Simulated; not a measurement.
**HfN: geometry relaxation (part 3 of 3)**

The same run, continued: HfN (slab, 24 atoms in the cell); DFT PBE+D3(BJ), scalar-relativistic, plane waves, PAW, no spin polarisation; cutoff 420 eV, 4×4×1 k-mesh, Gaussian smearing of 0.1 eV. The structure derives from an entry of the Crystallography Open Database. The input holds or restrains some coordinates. It belongs to a series of runs on one base structure; here: clean slab, lower planes held.

Geometry of the input (Å; fractional positions):
```
6.3878  0.0000  0.0000
-3.1939  5.5320  0.0000
0.0000  0.0000  22.5195
N  0.1667  0.3333  0.3552
N  0.1667  0.8333  0.3552
N  0.6667  0.3333  0.3552
N  0.6667  0.8333  0.3552
Hf 0.3333  0.1667  0.4131
Hf 0.3333  0.6667  0.4131
Hf 0.8333  0.1667  0.4131
Hf 0.8333  0.6667  0.4131
N  0.5000  0.5000  0.4710
N  0.5000  0.0000  0.4710
N  -0.0000  0.5000  0.4710
N  0.0000  0.0000  0.4710
Hf 0.6667  0.3333  0.5290
Hf 0.6667  0.8333  0.5290
Hf 0.1667  0.3333  0.5290
Hf 0.1667  0.8333  0.5290
N  0.8333  0.6667  0.5869
N  0.8333  0.1667  0.5869
N  0.3333  0.6667  0.5869
N  0.3333  0.1667  0.5869
Hf -0.0000  0.5000  0.6448
Hf 0.0000  0.0000  0.6448
Hf 0.5000  0.5000  0.6448
Hf 0.5000  0.0000  0.6448
```

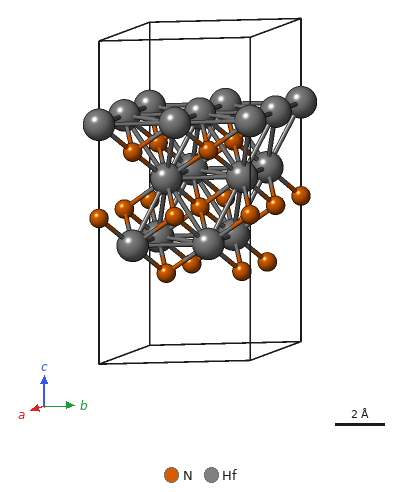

**Figure 1.** The geometry at step 3 of the log (ball-and-stick view of the cell of the calculation, with the vacuum cut short, seen slightly off an axis).

## Output, continued
```
  k-point 3: bands = ["-58.6304", "-58.6145", "-58.6145", "-58.5984", "-58.5604", "-58.5485", "-58.5485", "-58.5367", "-57.2531", "-57.2390", "-57.2390", "-57.2248", "-27.7589", "-27.7258", "-27.7202", "-27.7202", "-27.5793", "-27.5772", "-27.5772", "-27.5053", "-27.4356", "-27.3633", "-27.3633", "-27.3394", "-27.2864", "-27.2622", "-27.2618", "-27.2618", "-27.2230", "-27.2230", "-27.1988", "-27.1821", "-27.1165", "-27.0363", "-27.0363", "-26.9700", "-26.2565", "-26.1832", "-26.1832", "-26.0707",
      "-26.0378", "-25.9920", "-25.9920", "-25.9689", "-25.9462", "-25.8512", "-25.8512", "-25.7721", "-12.2368", "-11.9248", "-11.9248", "-11.7426", "-11.3684", "-11.2647", "-11.2647", "-11.0715", "-8.5696", "-8.5664", "-8.5624", "-8.5598", "-8.5598", "-8.5567", "-8.5491", "-8.5491", "-8.5486", "-8.5484", "-8.5441", "-8.5441", "-8.5408", "-8.5407", "-8.5407", "-8.5384", "-8.5359", "-8.5333", "-8.5333", "-8.5321", "-8.5317", "-8.5271", "-8.5271", "-8.5210",
      "-8.5207", "-8.5207", "-8.5173", "-8.5166", "-8.5144", "-8.5144", "-8.5118", "-8.5112", "-8.5096", "-8.5096", "-8.5091", "-8.5082", "-8.5027", "-8.5027", "-8.5008", "-8.4931", "-8.4920", "-8.4920", "-8.4904", "-8.4887", "-8.4874", "-8.4757", "-8.4757", "-8.4716", "-8.4529", "-8.4529", "-8.4503", "-8.4384", "-8.4368", "-8.4368", "-8.4337", "-8.4235", "-8.0425", "-7.8664", "-7.8664", "-7.6832", "-7.1897", "-7.1886", "-7.1842", "-7.1822",
      "-7.1822", "-7.1776", "-7.1758", "-7.1758", "-7.1751", "-7.1725", "-7.1695", "-7.1695", "-7.1674", "-7.1637", "-7.1635", "-7.1635", "-7.1567", "-7.1515", "-7.1515", "-7.1483", "-7.1483", "-7.1402", "-7.1402", "-7.1241", "-7.0334", "-7.0099", "-7.0099", "-6.9325", "-3.0734", "-2.9772", "-2.9772", "-2.9282", "-2.3581", "-2.2683", "-2.2404", "-2.2404", "-1.7955", "-1.6288", "-1.6288", "-1.4672", "-1.3921", "-1.3885", "-1.3885", "-1.1568",
      "-1.0119", "-0.7832", "-0.6852", "-0.6852", "-0.5300", "-0.4925", "-0.4925", "-0.2379", "1.7985", "1.7985", "1.8214", "2.0341", "2.4461", "2.4461", "2.4801", "3.0454", "3.0643", "3.1479", "3.1479", "3.1758", "3.3218", "3.3218", "3.4269", "3.4899", "3.6418", "3.6418", "3.8302", "3.9280", "4.3148", "4.7983", "4.7983", "5.2571", "5.4766", "5.4881", "5.4881", "5.8862", "6.1578", "6.2907", "6.2907", "6.3465",
      "6.3882", "7.0566", "7.0893", "7.1962", "7.1962", "7.4059", "7.5306", "7.5306", "7.6338", "7.7178", "8.0111", "8.0111", "8.0250", "8.1872", "8.2905", "8.3228", "8.3228", "8.6370", "8.6370", "8.6685", "8.9923", "9.1058", "9.1478", "9.1478"]
--- Relaxed structure (5 steps of the walk, 5 accepted, 0 SCFs on fresh bases) ---
  F+E_penalty+E_count = -193292.11255510 eV   max|allowed force component| = 9.047e-4 eV/Å
  atoms:
    - { symbol: N, position: [0.16666666666666669, 0.3333333333333334, 0.3552471507] }
    - { symbol: N, position: [0.1666666666666668, 0.8333333333333335, 0.3552471507] }
    - { symbol: N, position: [0.6666666666666665, 0.33333333333333337, 0.3552471507] }
    - { symbol: N, position: [0.6666666666666667, 0.8333333333333336, 0.3552471507] }
    - { symbol: Hf, position: [0.33333333333333337, 0.16666666666666669, 0.41314829040000006] }
    - { symbol: Hf, position: [0.3333333333333334, 0.6666666666666667, 0.41314829040000006] }
    - { symbol: Hf, position: [0.8333333333333335, 0.16666666666666669, 0.41314829040000006] }
    - { symbol: Hf, position: [0.8333333333333335, 0.6666666666666667, 0.41314829040000006] }
    - { symbol: N, position: [0.5, 0.5000000000000001, 0.4710494301] }
    - { symbol: N, position: [0.5, 0.0, 0.4710494301] }
    - { symbol: N, position: [5.551115123125783e-17, 0.5000000000000001, 0.4710494301] }
    - { symbol: N, position: [0.0, 0.0, 0.4710494301] }
    - { symbol: Hf, position: [0.6666666666666665, 0.33333333333333337, 0.5312809446039121] }
    - { symbol: Hf, position: [0.6666666666666667, 0.8333333333333336, 0.5312809446039121] }
    - { symbol: Hf, position: [0.16666666666666669, 0.3333333333333334, 0.5312809446039121] }
    - { symbol: Hf, position: [0.1666666666666668, 0.8333333333333335, 0.5312809446039121] }
    - { symbol: N, position: [0.8333333333333335, 0.6666666666666667, 0.5869117430462896] }
    - { symbol: N, position: [0.8333333333333335, 0.16666666666666669, 0.5869117430462896] }
    - { symbol: N, position: [0.3333333333333334, 0.6666666666666667, 0.5869117430462896] }
    - { symbol: N, position: [0.33333333333333337, 0.16666666666666669, 0.5869117430462896] }
    - { symbol: Hf, position: [5.551115123125783e-17, 0.5000000000000001, 0.6451670376563496] }
    - { symbol: Hf, position: [-7.551450941320828e-31, -1.0807472107929314e-19, 0.6451670376563496] }
    - { symbol: Hf, position: [0.5, 0.5000000000000001, 0.6451670376563496] }
    - { symbol: Hf, position: [0.5, -1.0807472070879324e-19, 0.6451670376563496] }
```

## Trajectory as extended XYZ (Å, eV, eV/Å), 5 frames, from step=1 to step=5
```
24
Lattice="6.3878 0.0000 0.0000 -3.1939 5.5320 0.0000 0.0000 0.0000 22.5195" Properties=species:S:1:pos:R:3:forces:R:3 step=1 energy=-193292.00675
N     0.0000    1.8440    8.0000    0.0000   0.0000   4.8008
N    -1.5970    4.6100    8.0000    0.0000   0.0000   4.8008
N     3.1939    1.8440    8.0000    0.0000   0.0000   4.8008
N     1.5970    4.6100    8.0000    0.0000   0.0000   4.8008
Hf    1.5970    0.9220    9.3039    0.0000   0.0000  -6.7594
Hf    0.0000    3.6880    9.3039    0.0000   0.0000  -6.7594
Hf    4.7909    0.9220    9.3039    0.0000   0.0000  -6.7594
Hf    3.1939    3.6880    9.3039    0.0000   0.0000  -6.7594
N     1.5970    2.7660   10.6078    0.0000   0.0000   1.3764
N     3.1939    0.0000   10.6078    0.0000   0.0000   1.3764
N    -1.5970    2.7660   10.6078    0.0000   0.0000   1.3764
N     0.0000    0.0000   10.6078    0.0000   0.0000   1.3764
Hf    3.1939    1.8440   11.9117    0.0000   0.0000   1.0471
Hf    1.5970    4.6100   11.9117    0.0000   0.0000   1.0471
Hf    0.0000    1.8440   11.9117    0.0000   0.0000   1.0471
Hf   -1.5970    4.6100   11.9117    0.0000   0.0000   1.0471
N     3.1939    3.6880   13.2156    0.0000   0.0000  -0.3063
N     4.7909    0.9220   13.2156    0.0000   0.0000  -0.3063
N     0.0000    3.6880   13.2156    0.0000   0.0000  -0.3063
N     1.5970    0.9220   13.2156    0.0000   0.0000  -0.3063
Hf   -1.5970    2.7660   14.5195    0.0000   0.0000  -0.1584
Hf    0.0000    0.0000   14.5195    0.0000   0.0000  -0.1584
Hf    1.5970    2.7660   14.5195    0.0000   0.0000  -0.1584
Hf    3.1939    0.0000   14.5195    0.0000   0.0000  -0.1584
24
Lattice="6.3878 0.0000 0.0000 -3.1939 5.5320 0.0000 0.0000 0.0000 22.5195" Properties=species:S:1:pos:R:3:forces:R:3 step=2 energy=-193292.09066
N     0.0000    1.8440    8.0000    0.0000   0.0000   4.6638
N    -1.5970    4.6100    8.0000    0.0000   0.0000   4.6638
N     3.1939    1.8440    8.0000    0.0000   0.0000   4.6638
N     1.5970    4.6100    8.0000    0.0000   0.0000   4.6638
Hf    1.5970    0.9220    9.3039    0.0000   0.0000  -6.2517
Hf    0.0000    3.6880    9.3039    0.0000   0.0000  -6.2517
Hf    4.7909    0.9220    9.3039    0.0000   0.0000  -6.2517
Hf    3.1939    3.6880    9.3039    0.0000   0.0000  -6.2517
N     1.5970    2.7660   10.6078    0.0000   0.0000   1.7548
N     3.1939    0.0000   10.6078    0.0000   0.0000   1.7548
N    -1.5970    2.7660   10.6078    0.0000   0.0000   1.7548
N     0.0000    0.0000   10.6078    0.0000   0.0000   1.7548
Hf    3.1939    1.8440   11.9799    0.0000   0.0000  -0.3359
Hf    1.5970    4.6100   11.9799    0.0000   0.0000  -0.3359
Hf    0.0000    1.8440   11.9799    0.0000   0.0000  -0.3359
Hf   -1.5970    4.6100   11.9799    0.0000   0.0000  -0.3359
N     3.1939    3.6880   13.2289    0.0000   0.0000  -0.1352
N     4.7909    0.9220   13.2289    0.0000   0.0000  -0.1352
N     0.0000    3.6880   13.2289    0.0000   0.0000  -0.1352
N     1.5970    0.9220   13.2289    0.0000   0.0000  -0.1352
Hf   -1.5970    2.7660   14.5153    0.0000   0.0000   0.3035
Hf    0.0000    0.0000   14.5153    0.0000   0.0000   0.3035
Hf    1.5970    2.7660   14.5153    0.0000   0.0000   0.3035
Hf    3.1939    0.0000   14.5153    0.0000   0.0000   0.3035
24
Lattice="6.3878 0.0000 0.0000 -3.1939 5.5320 0.0000 0.0000 0.0000 22.5195" Properties=species:S:1:pos:R:3:forces:R:3 step=3 energy=-193292.11091
N     0.0000    1.8440    8.0000    0.0000   0.0000   4.7051
N    -1.5970    4.6100    8.0000    0.0000   0.0000   4.7051
N     3.1939    1.8440    8.0000    0.0000   0.0000   4.7051
N     1.5970    4.6100    8.0000    0.0000   0.0000   4.7051
Hf    1.5970    0.9220    9.3039    0.0000   0.0000  -6.3784
Hf    0.0000    3.6880    9.3039    0.0000   0.0000  -6.3784
Hf    4.7909    0.9220    9.3039    0.0000   0.0000  -6.3784
Hf    3.1939    3.6880    9.3039    0.0000   0.0000  -6.3784
N     1.5970    2.7660   10.6078    0.0000   0.0000   1.7021
N     3.1939    0.0000   10.6078    0.0000   0.0000   1.7021
N    -1.5970    2.7660   10.6078    0.0000   0.0000   1.7021
N     0.0000    0.0000   10.6078    0.0000   0.0000   1.7021
Hf    3.1939    1.8440   11.9656    0.0000   0.0000   0.0266
Hf    1.5970    4.6100   11.9656    0.0000   0.0000   0.0266
Hf    0.0000    1.8440   11.9656    0.0000   0.0000   0.0266
Hf   -1.5970    4.6100   11.9656    0.0000   0.0000   0.0266
N     3.1939    3.6880   13.2263    0.0000   0.0000  -0.0979
N     4.7909    0.9220   13.2263    0.0000   0.0000  -0.0979
N     0.0000    3.6880   13.2263    0.0000   0.0000  -0.0979
N     1.5970    0.9220   13.2263    0.0000   0.0000  -0.0979
Hf   -1.5970    2.7660   14.5302    0.0000   0.0000   0.0426
Hf    0.0000    0.0000   14.5302    0.0000   0.0000   0.0426
Hf    1.5970    2.7660   14.5302    0.0000   0.0000   0.0426
Hf    3.1939    0.0000   14.5302    0.0000   0.0000   0.0426
24
Lattice="6.3878 0.0000 0.0000 -3.1939 5.5320 0.0000 0.0000 0.0000 22.5195" Properties=species:S:1:pos:R:3:forces:R:3 step=4 energy=-193292.11232
N     0.0000    1.8440    8.0000    0.0000   0.0000   4.7059
N    -1.5970    4.6100    8.0000    0.0000   0.0000   4.7059
N     3.1939    1.8440    8.0000    0.0000   0.0000   4.7059
N     1.5970    4.6100    8.0000    0.0000   0.0000   4.7059
Hf    1.5970    0.9220    9.3039    0.0000   0.0000  -6.3894
Hf    0.0000    3.6880    9.3039    0.0000   0.0000  -6.3894
Hf    4.7909    0.9220    9.3039    0.0000   0.0000  -6.3894
Hf    3.1939    3.6880    9.3039    0.0000   0.0000  -6.3894
N     1.5970    2.7660   10.6078    0.0000   0.0000   1.6860
N     3.1939    0.0000   10.6078    0.0000   0.0000   1.6860
N    -1.5970    2.7660   10.6078    0.0000   0.0000   1.6860
N     0.0000    0.0000   10.6078    0.0000   0.0000   1.6860
Hf    3.1939    1.8440   11.9641    0.0000   0.0000   0.0149
Hf    1.5970    4.6100   11.9641    0.0000   0.0000   0.0149
Hf    0.0000    1.8440   11.9641    0.0000   0.0000   0.0149
Hf   -1.5970    4.6100   11.9641    0.0000   0.0000   0.0149
N     3.1939    3.6880   13.2198    0.0000   0.0000  -0.0373
N     4.7909    0.9220   13.2198    0.0000   0.0000  -0.0373
N     0.0000    3.6880   13.2198    0.0000   0.0000  -0.0373
N     1.5970    0.9220   13.2198    0.0000   0.0000  -0.0373
Hf   -1.5970    2.7660   14.5284    0.0000   0.0000   0.0199
Hf    0.0000    0.0000   14.5284    0.0000   0.0000   0.0199
Hf    1.5970    2.7660   14.5284    0.0000   0.0000   0.0199
Hf    3.1939    0.0000   14.5284    0.0000   0.0000   0.0199
24
Lattice="6.3878 0.0000 0.0000 -3.1939 5.5320 0.0000 0.0000 0.0000 22.5195" Properties=species:S:1:pos:R:3:forces:R:3 step=5 energy=-193292.11255
N     0.0000    1.8440    8.0000    0.0000   0.0000   4.7058
N    -1.5970    4.6100    8.0000    0.0000   0.0000   4.7058
N     3.1939    1.8440    8.0000    0.0000   0.0000   4.7058
N     1.5970    4.6100    8.0000    0.0000   0.0000   4.7058
Hf    1.5970    0.9220    9.3039    0.0000   0.0000  -6.3904
Hf    0.0000    3.6880    9.3039    0.0000   0.0000  -6.3904
Hf    4.7909    0.9220    9.3039    0.0000   0.0000  -6.3904
Hf    3.1939    3.6880    9.3039    0.0000   0.0000  -6.3904
N     1.5970    2.7660   10.6078    0.0000   0.0000   1.6848
N     3.1939    0.0000   10.6078    0.0000   0.0000   1.6848
N    -1.5970    2.7660   10.6078    0.0000   0.0000   1.6848
N     0.0000    0.0000   10.6078    0.0000   0.0000   1.6848
Hf    3.1939    1.8440   11.9642    0.0000   0.0000  -0.0009
Hf    1.5970    4.6100   11.9642    0.0000   0.0000  -0.0009
Hf    0.0000    1.8440   11.9642    0.0000   0.0000  -0.0009
Hf   -1.5970    4.6100   11.9642    0.0000   0.0000  -0.0009
N     3.1939    3.6880   13.2170    0.0000   0.0000   0.0002
N     4.7909    0.9220   13.2170    0.0000   0.0000   0.0002
N     0.0000    3.6880   13.2170    0.0000   0.0000   0.0002
N     1.5970    0.9220   13.2170    0.0000   0.0000   0.0002
Hf   -1.5970    2.7660   14.5289    0.0000   0.0000   0.0006
Hf    0.0000    0.0000   14.5289    0.0000   0.0000   0.0006
Hf    1.5970    2.7660   14.5289    0.0000   0.0000   0.0006
Hf    3.1939    0.0000   14.5289    0.0000   0.0000   0.0006
```

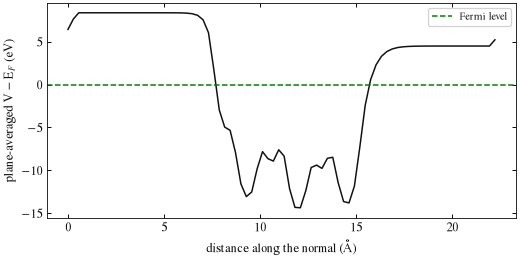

**Figure 2.** Plane average of the electrostatic potential energy of an electron across the cell, from the Fermi level. The vacuum level lies 4.49 eV above the Fermi level on the upper side and 8.37 eV on the lower.

## Key numbers

| quantity | value |
| --- | --- |
| outcome | converged under the restraints of the input |
| electrons treated | 372 |
| free energy | −193292.1126 eV |
| work function, top face | 4.49 eV |
| work function, bottom face | 8.37 eV |
| Fermi energy | 3.797 eV |
| gap on the k-point mesh | none (metallic) |
| final volume | 795.78 Å³ |
| work function (upper face) | 4.49 eV |
| largest force (length of the vector) at the end, held atoms and coordinates included | 6.390 eV/Å |
| hardware | 4 threads of Intel Xeon @ 2.50GHz (Skylake/Cascade Lake), 189 GiB of memory available, shared host |
| wall time | 5.9 min (CPU time 10 min) |
| peak memory | 2.7 GiB |

## Notes

Spin–orbit coupling is left out, which matters for Hf.
